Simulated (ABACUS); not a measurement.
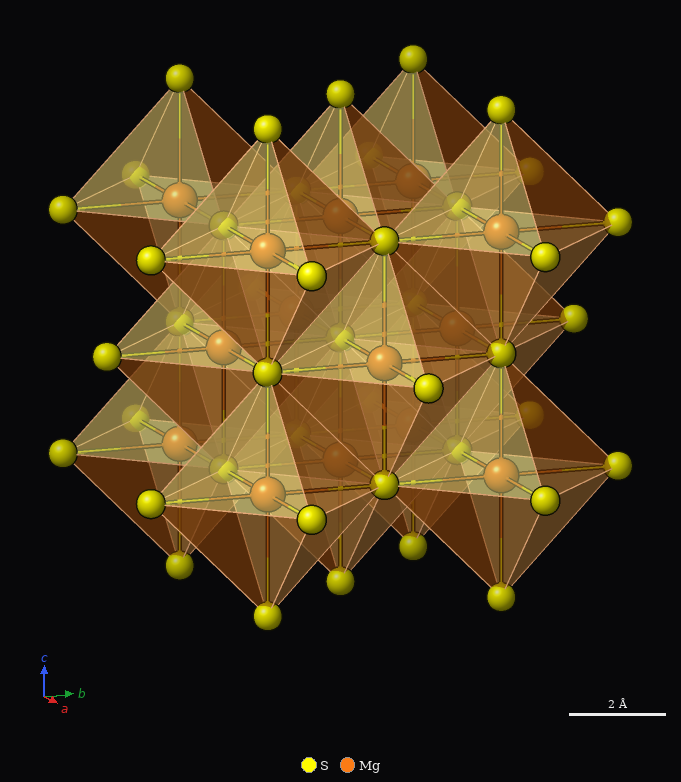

*The structure as given in the input (polyhedral view of the cell 4 times as large as that of the calculation, set on its symmetry axes, seen slightly off an axis; polyhedra are completed across the faces of the cell). An atom can appear more than once, as a periodic image.*

## Electronic-structure run, with input and output: MgS

System: MgS (2 atoms in the cell).
Method: Kohn-Sham DFT of a periodic cell, r2SCAN, SG15 ONCV 1.2 PBE, no spin polarisation (ABACUS 3.10.1).

The structure derives from an entry of the Crystallography Open Database. It belongs to a series of runs on one base structure; here: bands on the converged density.

### What the program printed
```
ABACUS v3.10.1

               Atomic-orbital Based Ab-initio Computation at UStc

 ------------------------------------------------------------------------------------

 READING GENERAL INFORMATION
                           global_out_dir = OUT.MgS/
                           global_in_card = INPUT
                               pseudo_dir = ./
                              orbital_dir =
                                    DSIZE = 4
                                    GSIZE = 1

 READING UNITCELL INFORMATION
                                    ntype = 2
                  lattice constant (Bohr) = 1.88973
              lattice constant (Angstrom) = 1

 READING ATOM TYPE 1
                               atom label = S
                      L=0, number of zeta = 1
                      L=1, number of zeta = 1
                      L=2, number of zeta = 1
             number of atom for this type = 1

 READING ATOM TYPE 2
                               atom label = Mg
                      L=0, number of zeta = 1
                      L=1, number of zeta = 1
                      L=2, number of zeta = 1
             number of atom for this type = 1

                        TOTAL ATOM NUMBER = 2
DIRECT COORDINATES
    atom                   x                   y                   z     mag                  vx                  vy                  vz
taud_S1            0.5000000000        0.5000000000        0.5000000000  0.0000        0.0000000000        0.0000000000        0.0000000000
taud_Mg1            0.0000000000        0.0000000000        0.0000000000  0.0000        0.0000000000        0.0000000000        0.0000000000

                          Volume (Bohr^3) = 237.669
                             Volume (A^3) = 35.2189

 Lattice vectors: (Cartesian coordinate: in unit of a_0)
                   +0            +2.60165            +2.60165
             +2.60165                  +0            +2.60165
             +2.60165            +2.60165                  +0
 Reciprocal vectors: (Cartesian coordinate: in unit of 2 pi/a_0)
            -0.192186           +0.192186           +0.192186
            +0.192186           -0.192186           +0.192186
            +0.192186           +0.192186           -0.192186
 The esolver type has been set to : ksdft_pw

                PAO radial cut off (Bohr) = 7

 Read in pseudopotential file is S_ONCV_PBE-1.2.upf
                     pseudopotential type = NC
          exchange-correlation functional = PBE
                 nonlocal core correction = 0
                        valence electrons = 6
                                     lmax = 1
                           number of zeta = 0
                     number of projectors = 4
                           L of projector = 0
                           L of projector = 0
                           L of projector = 1
                           L of projector = 1
 XC functional updated to : MGGA_X_R2SCAN+MGGA_C_R2SCAN
          exchange-correlation functional = MGGA_X_R2SCAN+MGGA_C_R2SCAN
                PAO radial cut off (Bohr) = 7

 Read in pseudopotential file is Mg_ONCV_PBE-1.2.upf
                     pseudopotential type = NC
          exchange-correlation functional = PBE
                 nonlocal core correction = 0
                        valence electrons = 10
                                     lmax = 1
                           number of zeta = 0
                     number of projectors = 4
                           L of projector = 0
                           L of projector = 0
                           L of projector = 1
                           L of projector = 1
 XC functional updated to : MGGA_X_R2SCAN+MGGA_C_R2SCAN
          exchange-correlation functional = MGGA_X_R2SCAN+MGGA_C_R2SCAN
     initial pseudo atomic orbital number = 0

 SETUP THE ELECTRONS NUMBER
             electron number of element S = 6
       total electron number of element S = 6
            electron number of element Mg = 10
      total electron number of element Mg = 10
            AUTOSET number of electrons:  = 16
                           occupied bands = 8
                                   NBANDS = 18
                                   NLOCAL = 18

%%%%%%%%%%%%%%%%%%%%%%%%%%%%%%%%%%%%%%%%%%%%%%%%%%%%%%%%%%%%%%%%%%%%%%%%%%%%%%%%%%%%%%%%%%%%%%%%%%%%%%%%%%
 Warning: the number of valence electrons in pseudopotential > 2 for Mg: [Ne] 3s2
 Pseudopotentials with additional electrons can yield (more) accurate outcomes, but may be less efficient.
 If you're confident that your chosen pseudopotential is appropriate, you can safely ignore this warning.
%%%%%%%%%%%%%%%%%%%%%%%%%%%%%%%%%%%%%%%%%%%%%%%%%%%%%%%%%%%%%%%%%%%%%%%%%%%%%%%%%%%%%%%%%%%%%%%%%%%%%%%%%%

 SETUP THE PLANE WAVE BASIS
 energy cutoff for charge/potential (unit:Ry) = 388
            fft grid for charge/potential = [ 45, 45, 45 ]
                        fft grid division = [ 1, 1, 1 ]
        big fft grid for charge/potential = [ 45, 45, 45 ]
                                     nbxx = 91125
                                     nrxx = 91125

 SETUP PLANE WAVES FOR CHARGE/POTENTIAL
                    number of plane waves = 30731
                         number of sticks = 1285

 PARALLEL PW FOR CHARGE/POTENTIAL
     PROC   COLUMNS(POT)             PW
        1           1285          30731
 --------------- sum -------------------
        1           1285          30731
                            number of |g| = 320
                                  max |g| = 35.0147
                                  min |g| = 0

----------- Double Check Mixing Parameters Begin ------------
mixing_type: broyden
mixing_beta: 0.7
mixing_gg0: 1
mixing_gg0_min: 0.1
mixing_ndim: 8
----------- Double Check Mixing Parameters End ------------

 SETUP K-POINTS
                                    nspin = 1
                                   nkstot = 102
K-POINTS DIRECT COORDINATES
 KPOINTS    DIRECT_X    DIRECT_Y    DIRECT_Z  WEIGHT
       1  0.00000000  0.00000000  0.00000000  1.0000
       2  0.05000000  0.00000000  0.05000000  1.0000
       3  0.10000000  0.00000000  0.10000000  1.0000
       4  0.15000000  0.00000000  0.15000000  1.0000
       5  0.20000000  0.00000000  0.20000000  1.0000
       6  0.25000000  0.00000000  0.25000000  1.0000
       7  0.30000000  0.00000000  0.30000000  1.0000
       8  0.35000000  0.00000000  0.35000000  1.0000
       9  0.40000000  0.00000000  0.40000000  1.0000
      10  0.45000000  0.00000000  0.45000000  1.0000
      11  0.50000000  0.00000000  0.50000000  1.0000
      12  0.50000000  0.02500000  0.52500000  1.0000
      13  0.50000000  0.05000000  0.55000000  1.0000
      14  0.50000000  0.07500000  0.57500000  1.0000
      15  0.50000000  0.10000000  0.60000000  1.0000
      16  0.50000000  0.12500000  0.62500000  1.0000
      17  0.50000000  0.15000000  0.65000000  1.0000
      18  0.50000000  0.17500000  0.67500000  1.0000
      19  0.50000000  0.20000000  0.70000000  1.0000
      20  0.50000000  0.22500000  0.72500000  1.0000
      21  0.50000000  0.25000000  0.75000000  1.0000
      22  0.48750000  0.26250000  0.75000000  1.0000
      23  0.47500000  0.27500000  0.75000000  1.0000
      24  0.46250000  0.28750000  0.75000000  1.0000
      25  0.45000000  0.30000000  0.75000000  1.0000
      26  0.43750000  0.31250000  0.75000000  1.0000
      27  0.42500000  0.32500000  0.75000000  1.0000
      28  0.41250000  0.33750000  0.75000000  1.0000
      29  0.40000000  0.35000000  0.75000000  1.0000
      30  0.38750000  0.36250000  0.75000000  1.0000
[... 72 further k points ...]

           k-point number in this process = 26
       minimum distributed K point number = 25

[... K-POINTS CARTESIAN COORDINATES: 26 rows ...]

[... K-POINTS DIRECT COORDINATES: 26 rows ...]

 SETUP PLANE WAVES FOR WAVE FUNCTIONS
     energy cutoff for wavefunc (unit:Ry) = 97
              fft grid for wave functions = [ 45, 45, 45 ]
                    number of plane waves = 4693
                         number of sticks = 367

 PARALLEL PW FOR WAVE FUNCTIONS
     PROC   COLUMNS(POT)             PW
        1            367           4693
 --------------- sum -------------------
        1            367           4693

 SETUP NONLOCAL PSEUDOPOTENTIALS IN PLANE WAVE BASIS
 S non-local projectors:
 projector 1 L=0
 projector 2 L=0
 projector 3 L=1
 projector 4 L=1
 Mg non-local projectors:
 projector 1 L=0
 projector 2 L=0
 projector 3 L=1
 projector 4 L=1
      TOTAL NUMBER OF NONLOCAL PROJECTORS = 16

 Init Non-Local PseudoPotential table :
 Init Non-Local-Pseudopotential done.

                                     npwx = 3860

 -------------------------------------------
 NONSELF-CONSISTENT
 -------------------------------------------
                                 init_chg = file
 try to read charge from file
 Read in the charge density: OUT.MgS//MgS-CHARGE-DENSITY.restart
 try to read kinetic energy density from file
 Read in the kinetic energy density: OUT.MgS//MgS-TAU-DENSITY.restart

 PW ALGORITHM --------------- ION=   1  ELEC=   1--------------------------------
 k(1/102) Iter steps (avg)=12 threshold=1e-07
 k(2/102) Iter steps (avg)=12 threshold=1e-07
 k(3/102) Iter steps (avg)=12 threshold=1e-07
 k(4/102) Iter steps (avg)=12 threshold=1e-07
 k(5/102) Iter steps (avg)=13 threshold=1e-07
 k(6/102) Iter steps (avg)=15 threshold=1e-07
 k(7/102) Iter steps (avg)=20 threshold=1e-07
 k(8/102) Iter steps (avg)=19 threshold=1e-07
 k(9/102) Iter steps (avg)=20 threshold=1e-07
 k(10/102) Iter steps (avg)=22 threshold=1e-07
 k(11/102) Iter steps (avg)=25 threshold=1e-07
 k(12/102) Iter steps (avg)=23 threshold=1e-07
 k(13/102) Iter steps (avg)=20 threshold=1e-07
 k(14/102) Iter steps (avg)=20 threshold=1e-07
 k(15/102) Iter steps (avg)=21 threshold=1e-07
 k(16/102) Iter steps (avg)=20 threshold=1e-07
 k(17/102) Iter steps (avg)=21 threshold=1e-07
 k(18/102) Iter steps (avg)=23 threshold=1e-07
 k(19/102) Iter steps (avg)=23 threshold=1e-07
 k(20/102) Iter steps (avg)=20 threshold=1e-07
 k(21/102) Iter steps (avg)=21 threshold=1e-07
 k(22/102) Iter steps (avg)=21 threshold=1e-07
 k(23/102) Iter steps (avg)=19 threshold=1e-07
 k(24/102) Iter steps (avg)=19 threshold=1e-07
 k(25/102) Iter steps (avg)=19 threshold=1e-07
 k(26/102) Iter steps (avg)=18 threshold=1e-07
[... levels at 26 k points of this process ...]

 Density error is 0.00000000000
                          Error Threshold = 1.00000000000e-07
----------------------------------------------------------
     Energy           Rydberg                 eV
----------------------------------------------------------
 E_KohnSham     -129.4723049564      -1761.5610806009
 E_KS(sigma->0) -129.4723049564      -1761.5610806009
 E_Harris       -129.4723049564      -1761.5610806009
 E_band         -25.3106965987       -344.3696940909
 E_one_elec     -68.2061982868       -927.9929356183
 E_Hartree      34.1650969737        464.8399915646
 E_xc           -18.7177271172       -254.6677424037
 E_Ewald        -76.7134765261       -1043.7403941436
 E_entropy(-TS) -0.0000000000        -0.0000000000
 E_descf        0.0000000000         0.0000000000
 E_exx          0.0000000000         0.0000000000
 E_Fermi        0.6253457200         8.5082650126
----------------------------------------------------------

 charge density convergence is achieved
 final etot is -1761.5610806 eV
 EFERMI = 8.5082650126 eV

 STATE ENERGY(eV) AND OCCUPATIONS    NSPIN == 1
 1/26 kpoint (Cartesian) = 0.0000 0.0000 0.0000 (3839 pws)
       1       -71.2915      0.0196078
       2       -36.1066      0.0196078
       3       -36.1066      0.0196078
       4       -36.1066      0.0196078
       5       -6.73284      0.0196078
       6        6.52472      0.0196078
       7        6.52472      0.0196078
       8        6.52472      0.0196078
       9        11.0709    1.08107e-24
      10        15.1149    8.08802e-60
      11        15.1149    8.08802e-60
      12        15.1149    8.08802e-60
      13        17.5706    3.78085e-81
      14        17.5706    3.78085e-81
      15        20.0353        0.00000
      16        21.1379        0.00000
      17        21.1379        0.00000
      18        21.1379        0.00000

 2/26 kpoint (Cartesian) = 0.0000 0.019219 0.0000 (3815 pws)
       1       -71.2914      0.0196078
       2       -36.1068      0.0196078
       3       -36.1067      0.0196078
       4       -36.1067      0.0196078
       5       -6.69925      0.0196078
       6        6.33145      0.0196078
       7        6.46688      0.0196078
       8        6.46688      0.0196078
       9        11.2950    1.22285e-26
      10        14.9178    4.16660e-58
      11        15.2358    7.20368e-61
      12        15.2358    7.20368e-61
      13        17.1773    9.86000e-78
      14        17.6147    1.56526e-81
      15        20.3439        0.00000
      16        21.2200        0.00000
      17        21.2200        0.00000
      18        21.5182        0.00000

 3/26 kpoint (Cartesian) = 0.0000 0.038437 0.0000 (3803 pws)
       1       -71.2914      0.0196078
       2       -36.1072      0.0196078
       3       -36.1069      0.0196078
       4       -36.1069      0.0196078
       5       -6.60019      0.0196078
       6        5.84794      0.0196078
       7        6.30622      0.0196078
       8        6.30622      0.0196078
       9        11.8528    1.74725e-31
      10        14.4392    5.98959e-54
      11        15.5826    7.01163e-64
      12        15.5826    7.01163e-64
      13        16.3349    2.04765e-70
      14        17.7458    1.13789e-82
      15        21.1568        0.00000
      16        21.4685        0.00000
      17        21.4685        0.00000
      18        22.3526        0.00000

 4/26 kpoint (Cartesian) = 0.0000 0.057656 0.0000 (3831 pws)
       1       -71.2914      0.0196078
       2       -36.1079      0.0196078
       3       -36.1071      0.0196078
       4       -36.1071      0.0196078
       5       -6.44103      0.0196078
       6        5.23260      0.0196078
       7        6.07439      0.0196078
       8        6.07439      0.0196078
       9        12.4916    4.93838e-37
      10        13.8563    6.91893e-49
      11        15.4927    4.23223e-63
      12        16.1145    1.67973e-68
      13        16.1145    1.67973e-68
      14        17.9598    1.57518e-84
      15        21.8894        0.00000
      16        21.8894        0.00000
      17        22.2957        0.00000
      18        23.3252        0.00000

 5/26 kpoint (Cartesian) = 0.0000 0.076874 0.0000 (3815 pws)
       1       -71.2913      0.0196078
       2       -36.1087      0.0196078
       3       -36.1075      0.0196078
       4       -36.1075      0.0196078
       5       -6.23107      0.0196078
       6        4.58868      0.0196078
       7        5.80829      0.0196078
       8        5.80829      0.0196078
       9        12.7591    2.34702e-39
      10        13.2762    7.55960e-44
      11        15.1512    3.91192e-60
      12        16.7820    2.67558e-74
      13        16.7820    2.67558e-74
      14        18.2494    4.81182e-87
      15        22.4889        0.00000
      16        22.4889        0.00000
      17        23.6516        0.00000
      18        24.3445        0.00000

 6/26 kpoint (Cartesian) = 0.0000 0.096093 0.0000 (3831 pws)
       1       -71.2912      0.0196078
       2       -36.1096      0.0196078
       3       -36.1078      0.0196078
       4       -36.1078      0.0196078
       5       -5.98426      0.0196078
       6        3.97181      0.0196078
       7        5.54029      0.0196078
       8        5.54029      0.0196078
       9        12.3180    1.59102e-35
      10        12.7502    2.80355e-39
      11        15.6626    1.41374e-64
      12        17.5389    7.12688e-81
      13        17.5389    7.12687e-81
      14        18.6018        0.00000
      15        23.2647        0.00000
      16        23.2647        0.00000
      17        25.1700        0.00000
      18        25.4041        0.00000

[... levels at 20 further k points ...]

 --------------------------------------------
 !FINAL_ETOT_IS -1761.561080600942 eV
 --------------------------------------------

 Output bands in file: OUT.MgS/BANDS_1.dat
```

### Standard output
```
ABACUS v3.10.1

               Atomic-orbital Based Ab-initio Computation at UStc

 dft_functional readin is: MGGA_X_R2SCAN+MGGA_C_R2SCAN
 dft_functional in pseudopot file is: PBE
 Please make sure this is what you need
 dft_functional readin is: MGGA_X_R2SCAN+MGGA_C_R2SCAN
 dft_functional in pseudopot file is: PBE
 Please make sure this is what you need

%%%%%%%%%%%%%%%%%%%%%%%%%%%%%%%%%%%%%%%%%%%%%%%%%%%%%%%%%%%%%%%%%%%%%%%%%%%%%%%%%%%%%%%%%%%%%%%%%%%%%%%%%
 Warning: the number of valence electrons in pseudopotential > 2 for Mg: [Ne] 3s2
 Pseudopotentials with additional electrons can yield (more) accurate outcomes, but may be less efficient.
 If you're confident that your chosen pseudopotential is appropriate, you can safely ignore this warning.
%%%%%%%%%%%%%%%%%%%%%%%%%%%%%%%%%%%%%%%%%%%%%%%%%%%%%%%%%%%%%%%%%%%%%%%%%%%%%%%%%%%%%%%%%%%%%%%%%%%%%%%%%

 UNIFORM GRID DIM        : 45 * 45 * 45
 UNIFORM GRID DIM(BIG)   : 45 * 45 * 45
func,idMGGA_X_R2SCAN 497
func,idMGGA_C_R2SCAN 498
 ---------------------------------------------------------
 ---------------------------------------------------------
 SPIN    KPOINTS         PROCESSORS  THREADS
 1       102             4           4
 ---------------------------------------------------------
 Use plane wave basis
 ---------------------------------------------------------
 ELEMENT NATOM       XC
 S       1
 Mg      1
 ---------------------------------------------------------
 Initial plane wave basis and FFT box
 ---------------------------------------------------------
 -------------------------------------------
 NONSELF-CONSISTENT :
 -------------------------------------------
 START CHARGE      : file
 ITER       ETOT/eV          EDIFF/eV         DRHO         DKIN     TIME/s
 DA1     -1.76156108e+03   0.00000000e+00   0.0000e+00   0.0000e+00  61.16
```

The run was set up as follows.

### Input file
```
INPUT_PARAMETERS
suffix              MgS
calculation         nscf
basis_type          pw
pseudo_dir          ./
symmetry            -1
dft_functional      MGGA_X_R2SCAN+MGGA_C_R2SCAN
ecutwfc             97.0
pseudo_rcut         7
nspin               1
nbands              18
ks_solver           dav
smearing_method     fd
smearing_sigma      0.00367493
scf_thr             1e-08
scf_nmax            100
mixing_type         broyden
mixing_beta         0.7
mixing_tau          1
init_chg            file
pw_diag_thr         1e-07
out_band            1
kpar                4
```

### File STRU
```
ATOMIC_SPECIES
S 32.0600 S_ONCV_PBE-1.2.upf
Mg 24.3050 Mg_ONCV_PBE-1.2.upf

LATTICE_CONSTANT
1.8897261246

LATTICE_VECTORS
0.0000000000 2.6016500000 2.6016500000
2.6016500000 0.0000000000 2.6016500000
2.6016500000 2.6016500000 0.0000000000

ATOMIC_POSITIONS
Direct

S
0.0
1
0.5000000000 0.5000000000 0.5000000000 1 1 1

Mg
0.0
1
0.0000000000 0.0000000000 0.0000000000 1 1 1
```

### File KPT
```
K_POINTS
12
Line
0.00000000 0.00000000 0.00000000 10 // G
0.50000000 0.00000000 0.50000000 10 // X
0.50000000 0.25000000 0.75000000 10 // W
0.37500000 0.37500000 0.75000000 10 // K
0.00000000 0.00000000 0.00000000 10 // G
0.50000000 0.50000000 0.50000000 10 // L
0.62500000 0.25000000 0.62500000 10 // U
0.50000000 0.25000000 0.75000000 10 // W
0.50000000 0.50000000 0.50000000 10 // L
0.37500000 0.37500000 0.75000000 1 // K
0.62500000 0.25000000 0.62500000 10 // U
0.50000000 0.00000000 0.50000000 1 // X
```

Run as:
```bash
OMP_NUM_THREADS=1 mpirun -np 4 abacus > log
```

### Results in brief

```csv
quantity,value
outcome,converged
space group (tolerance 0.01 Å),Fm-3m (225)
electrons treated,16
Fermi energy,8.508 eV
gap on the band path,3.53 eV
hardware,"4 threads of Intel Xeon @ 2.50GHz (Skylake/Cascade Lake), 32 GiB of memory available, shared host"
wall time,62 s (CPU time 4.1 min)
peak memory,0.48 GiB
```
